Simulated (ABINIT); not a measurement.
FeO: geometry relaxation (part 1 of 4)

FeO (I4/mmm, 2 atoms in the cell), computed with Kohn-Sham DFT of a periodic cell, PBEsol, JTH PAW PBE v2.0, spin-polarised (ABINIT 10.8.3).

The structure derives from a Materials Project entry.

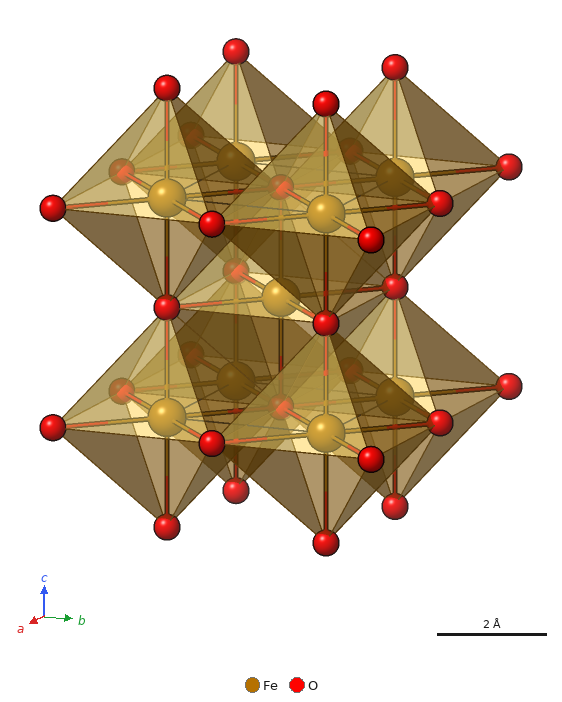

The input geometry (polyhedral view of the cell 2 times as large as that of the calculation, set on its symmetry axes, seen slightly off an axis; polyhedra are completed across the faces of the cell). An atom can appear more than once, as a periodic image.

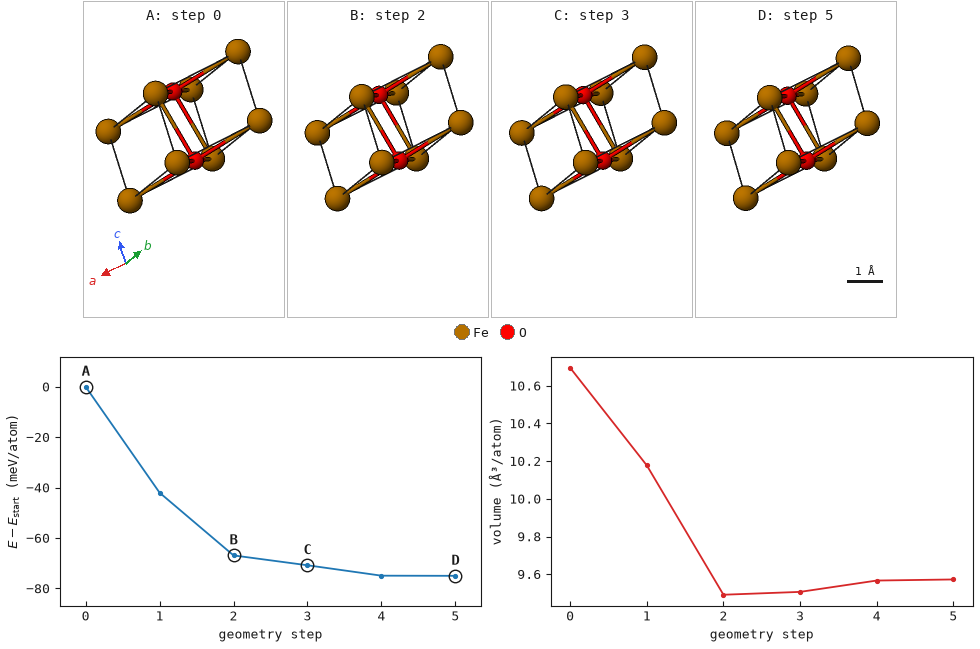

Frames of the relaxation (ball-and-stick view of the cell of the calculation, seen at an oblique angle) above the curves, on which the letters mark them (steps are counted from 0).

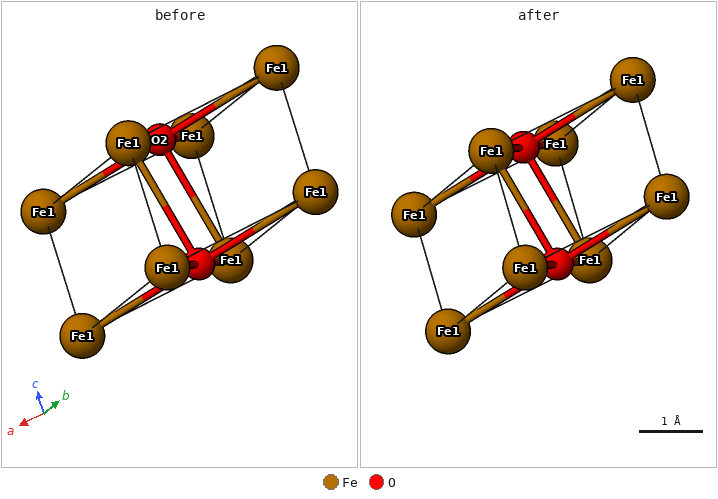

Before (left) and after (right) the relaxation, at one scale (ball-and-stick view of the cell of the calculation, seen at an oblique angle). Over 5 geometry steps the energy falls by 75.0 meV per atom. All forces vanish by symmetry, so only the cell relaxes. The atoms keep their places relative to the cell (all moves are under 0.005 Å). The volume changes by −10.5 %, with a = b = c 3.078 → 3.002 Å (−2.5 %), α 117.3° → 120.0°, β 117.3° → 120.0°, γ 94.8° → 90.0°. Among the contacts that change: Fe1–O2 2.266 → 2.124 Å. The space group (tolerance 0.01 Å) goes from I4/mmm (No. 139) to Fm-3m (No. 225). (Atoms are counted from 1 in the order of the input.)

The input and output of the run follow.

Input:
```
# Pseudopotentials
pp_dirpath "./"
pseudos "Fe.GGA_PBE-JTH.xml, O.GGA_PBE-JTH.xml"

# Structure
acell 3.0779853735 3.0779853735 3.0779853735 Angstrom
rprim
    -0.5205039071     0.5205039071     0.6768687948
     0.5205039071    -0.5205039071     0.6768687948
     0.5205039071     0.5205039071    -0.6768687948
ntypat 2
znucl 26 8
natom 2
typat 1 2
xred
     0.0000000000     0.0000000000     0.0000000000
     0.5000000000     0.5000000000     0.0000000000
chkprim 0
chksymtnons 0
tolsym 1.0e-6

# Plane-wave basis
ecut 26.0
pawecutdg 48.0
pawxcdev 0

# k points
kptopt 1
ngkpt 8 8 8
nshiftk 1
shiftk 0.0 0.0 0.0

# Exchange and correlation
ixc -116133

# Bands and occupations
nband 16
occopt 3
tsmear 0.00183747

# Spin
nsppol 2
spinat
     0.0000000000     0.0000000000     3.0000000000
     0.0000000000     0.0000000000     0.0000000000

# SCF cycle
nstep 100
tolvrs 1.0e-9

# Output
iomode 3
prtwf 0
prtden 0
prteig 0
prtebands 0
enunit 2

# Relaxation
ionmov 22
ntime 60
tolmxf 0.0005
optcell 2
dilatmx 1.08
ecutsm 0.5
```

Run as:
```bash
mpirun --bind-to none -np 4 abinit run.abi > log 2>&1
```

What the program printed:
```
.Version 10.8.3 of ABINIT
 Symmetries : space group I4/m m m (#139); Bravais tI (body-center tetrag.)
================================================================================
 Values of the parameters that define the memory need of the present run
     intxc =       0    ionmov =      22      iscf =      17    lmnmax =      18
     lnmax =       6     mgfft =      30  mpssoang =       3    mqgrid =    3001
     natom =       2  nloc_mem =       2    nspden =       2   nspinor =       1
    nsppol =       2      nsym =      16    n1xccc =       1    ntypat =       2
    occopt =       3   xclevel =       2
       mpw =        1167          nfft =       27000          nkpt =          59
Pmy_natom=         1
 PAW method is used; the additional fine FFT grid is defined by:
   mgfftf=        40    nfftf =     64000
================================================================================
================================================================================

--------------------------------------------------------------------------------
------------- Echo of variables that govern the present computation ------------
--------------------------------------------------------------------------------
 -outvars: echo values of preprocessed input variables --------
            acell      5.8165493755E+00  5.8165493755E+00  5.8165493755E+00 Bohr
              amu      5.58470000E+01  1.59994000E+01
          chkprim           0
      chksymtnons           0
          dilatmx      1.08000000E+00
             ecut      2.60000000E+01 Hartree
           ecutsm      5.00000000E-01 Hartree
           enunit           2
           ionmov          22
                       outvar_i_n : Printing only first  50 k-points.
              ixc     -116133
                       outvar_i_n : Printing only first  50 k-points.
         kptrlatt        8    0    0      0    8    0      0    0    8
          kptrlen      4.65323950E+01
            natom           2
            nband          16
            ngfft          30      30      30
          ngfftdg          40      40      40
             nkpt          59
           nspden           2
           nsppol           2
            nstep         100
             nsym          16
            ntime          60
           ntypat           2
                       prtocc : prtvol=0, do not print more k-points.
                       1.000000  1.000000  1.000000  1.000000  1.000000  1.000000
                       1.000000  1.000000  1.000000  1.000000  1.000000  0.000000
                       0.000000  0.000000  0.000000  0.000000
                       1.000000  1.000000  1.000000  1.000000  1.000000  1.000000
                       1.000000  1.000000  1.000000  1.000000  1.000000  0.000000
                       0.000000  0.000000  0.000000  0.000000
                       1.000000  1.000000  1.000000  1.000000  1.000000  1.000000
                       1.000000  1.000000  1.000000  1.000000  1.000000  0.000000
                       0.000000  0.000000  0.000000  0.000000
                       1.000000  1.000000  1.000000  1.000000  1.000000  1.000000
                       1.000000  1.000000  1.000000  1.000000  1.000000  0.000000
                       0.000000  0.000000  0.000000  0.000000
                       1.000000  1.000000  1.000000  1.000000  1.000000  1.000000
                       1.000000  1.000000  1.000000  1.000000  1.000000  0.000000
                       0.000000  0.000000  0.000000  0.000000
                       1.000000  1.000000  1.000000  1.000000  1.000000  1.000000
                       1.000000  1.000000  1.000000  1.000000  1.000000  0.000000
                       0.000000  0.000000  0.000000  0.000000
                       1.000000  1.000000  1.000000  1.000000  1.000000  1.000000
                       1.000000  1.000000  1.000000  1.000000  1.000000  0.000000
                       0.000000  0.000000  0.000000  0.000000
                       1.000000  1.000000  1.000000  1.000000  1.000000  1.000000
                       1.000000  1.000000  1.000000  1.000000  1.000000  0.000000
                       0.000000  0.000000  0.000000  0.000000
                       1.000000  1.000000  1.000000  1.000000  1.000000  1.000000
                       1.000000  1.000000  1.000000  1.000000  1.000000  0.000000
                       0.000000  0.000000  0.000000  0.000000
                       1.000000  1.000000  1.000000  1.000000  1.000000  1.000000
                       1.000000  1.000000  1.000000  1.000000  1.000000  0.000000
                       0.000000  0.000000  0.000000  0.000000
                       1.000000  1.000000  1.000000  1.000000  1.000000  1.000000
                       1.000000  1.000000  1.000000  1.000000  1.000000  0.000000
                       0.000000  0.000000  0.000000  0.000000
                       1.000000  1.000000  1.000000  1.000000  1.000000  1.000000
                       1.000000  1.000000  1.000000  1.000000  1.000000  0.000000
                       0.000000  0.000000  0.000000  0.000000
                       1.000000  1.000000  1.000000  1.000000  1.000000  1.000000
                       1.000000  1.000000  1.000000  1.000000  1.000000  0.000000
                       0.000000  0.000000  0.000000  0.000000
                       1.000000  1.000000  1.000000  1.000000  1.000000  1.000000
                       1.000000  1.000000  1.000000  1.000000  1.000000  0.000000
                       0.000000  0.000000  0.000000  0.000000
                       1.000000  1.000000  1.000000  1.000000  1.000000  1.000000
                       1.000000  1.000000  1.000000  1.000000  1.000000  0.000000
                       0.000000  0.000000  0.000000  0.000000
                       1.000000  1.000000  1.000000  1.000000  1.000000  1.000000
                       1.000000  1.000000  1.000000  1.000000  1.000000  0.000000
                       0.000000  0.000000  0.000000  0.000000
                       1.000000  1.000000  1.000000  1.000000  1.000000  1.000000
                       1.000000  1.000000  1.000000  1.000000  1.000000  0.000000
                       0.000000  0.000000  0.000000  0.000000
                       1.000000  1.000000  1.000000  1.000000  1.000000  1.000000
                       1.000000  1.000000  1.000000  1.000000  1.000000  0.000000
                       0.000000  0.000000  0.000000  0.000000
                       1.000000  1.000000  1.000000  1.000000  1.000000  1.000000
                       1.000000  1.000000  1.000000  1.000000  1.000000  0.000000
                       0.000000  0.000000  0.000000  0.000000
                       1.000000  1.000000  1.000000  1.000000  1.000000  1.000000
                       1.000000  1.000000  1.000000  1.000000  1.000000  0.000000
                       0.000000  0.000000  0.000000  0.000000
                       1.000000  1.000000  1.000000  1.000000  1.000000  1.000000
                       1.000000  1.000000  1.000000  1.000000  1.000000  0.000000
                       0.000000  0.000000  0.000000  0.000000
                       1.000000  1.000000  1.000000  1.000000  1.000000  1.000000
                       1.000000  1.000000  1.000000  1.000000  1.000000  0.000000
                       0.000000  0.000000  0.000000  0.000000
                       1.000000  1.000000  1.000000  1.000000  1.000000  1.000000
                       1.000000  1.000000  1.000000  1.000000  1.000000  0.000000
                       0.000000  0.000000  0.000000  0.000000
                       1.000000  1.000000  1.000000  1.000000  1.000000  1.000000
                       1.000000  1.000000  1.000000  1.000000  1.000000  0.000000
                       0.000000  0.000000  0.000000  0.000000
                       1.000000  1.000000  1.000000  1.000000  1.000000  1.000000
                       1.000000  1.000000  1.000000  1.000000  1.000000  0.000000
                       0.000000  0.000000  0.000000  0.000000
                       1.000000  1.000000  1.000000  1.000000  1.000000  1.000000
                       1.000000  1.000000  1.000000  1.000000  1.000000  0.000000
                       0.000000  0.000000  0.000000  0.000000
                       1.000000  1.000000  1.000000  1.000000  1.000000  1.000000
                       1.000000  1.000000  1.000000  1.000000  1.000000  0.000000
                       0.000000  0.000000  0.000000  0.000000
                       1.000000  1.000000  1.000000  1.000000  1.000000  1.000000
                       1.000000  1.000000  1.000000  1.000000  1.000000  0.000000
                       0.000000  0.000000  0.000000  0.000000
                       1.000000  1.000000  1.000000  1.000000  1.000000  1.000000
                       1.000000  1.000000  1.000000  1.000000  1.000000  0.000000
                       0.000000  0.000000  0.000000  0.000000
                       1.000000  1.000000  1.000000  1.000000  1.000000  1.000000
                       1.000000  1.000000  1.000000  1.000000  1.000000  0.000000
                       0.000000  0.000000  0.000000  0.000000
                       1.000000  1.000000  1.000000  1.000000  1.000000  1.000000
                       1.000000  1.000000  1.000000  1.000000  1.000000  0.000000
                       0.000000  0.000000  0.000000  0.000000
                       1.000000  1.000000  1.000000  1.000000  1.000000  1.000000
                       1.000000  1.000000  1.000000  1.000000  1.000000  0.000000
                       0.000000  0.000000  0.000000  0.000000
                       1.000000  1.000000  1.000000  1.000000  1.000000  1.000000
                       1.000000  1.000000  1.000000  1.000000  1.000000  0.000000
                       0.000000  0.000000  0.000000  0.000000
                       1.000000  1.000000  1.000000  1.000000  1.000000  1.000000
                       1.000000  1.000000  1.000000  1.000000  1.000000  0.000000
                       0.000000  0.000000  0.000000  0.000000
                       1.000000  1.000000  1.000000  1.000000  1.000000  1.000000
                       1.000000  1.000000  1.000000  1.000000  1.000000  0.000000
                       0.000000  0.000000  0.000000  0.000000
                       1.000000  1.000000  1.000000  1.000000  1.000000  1.000000
                       1.000000  1.000000  1.000000  1.000000  1.000000  0.000000
                       0.000000  0.000000  0.000000  0.000000
                       1.000000  1.000000  1.000000  1.000000  1.000000  1.000000
                       1.000000  1.000000  1.000000  1.000000  1.000000  0.000000
                       0.000000  0.000000  0.000000  0.000000
                       1.000000  1.000000  1.000000  1.000000  1.000000  1.000000
                       1.000000  1.000000  1.000000  1.000000  1.000000  0.000000
                       0.000000  0.000000  0.000000  0.000000
                       1.000000  1.000000  1.000000  1.000000  1.000000  1.000000
                       1.000000  1.000000  1.000000  1.000000  1.000000  0.000000
                       0.000000  0.000000  0.000000  0.000000
                       1.000000  1.000000  1.000000  1.000000  1.000000  1.000000
                       1.000000  1.000000  1.000000  1.000000  1.000000  0.000000
                       0.000000  0.000000  0.000000  0.000000
                       1.000000  1.000000  1.000000  1.000000  1.000000  1.000000
                       1.000000  1.000000  1.000000  1.000000  1.000000  0.000000
                       0.000000  0.000000  0.000000  0.000000
                       1.000000  1.000000  1.000000  1.000000  1.000000  1.000000
                       1.000000  1.000000  1.000000  1.000000  1.000000  0.000000
                       0.000000  0.000000  0.000000  0.000000
                       1.000000  1.000000  1.000000  1.000000  1.000000  1.000000
                       1.000000  1.000000  1.000000  1.000000  1.000000  0.000000
                       0.000000  0.000000  0.000000  0.000000
                       1.000000  1.000000  1.000000  1.000000  1.000000  1.000000
                       1.000000  1.000000  1.000000  1.000000  1.000000  0.000000
                       0.000000  0.000000  0.000000  0.000000
                       1.000000  1.000000  1.000000  1.000000  1.000000  1.000000
                       1.000000  1.000000  1.000000  1.000000  1.000000  0.000000
                       0.000000  0.000000  0.000000  0.000000
```

The PBEsol cell relaxation behind this (2 atoms in its input) took 2.6 min on 4 MPI ranks of Arm Neoverse V2. The host was shared, so the time is rough.
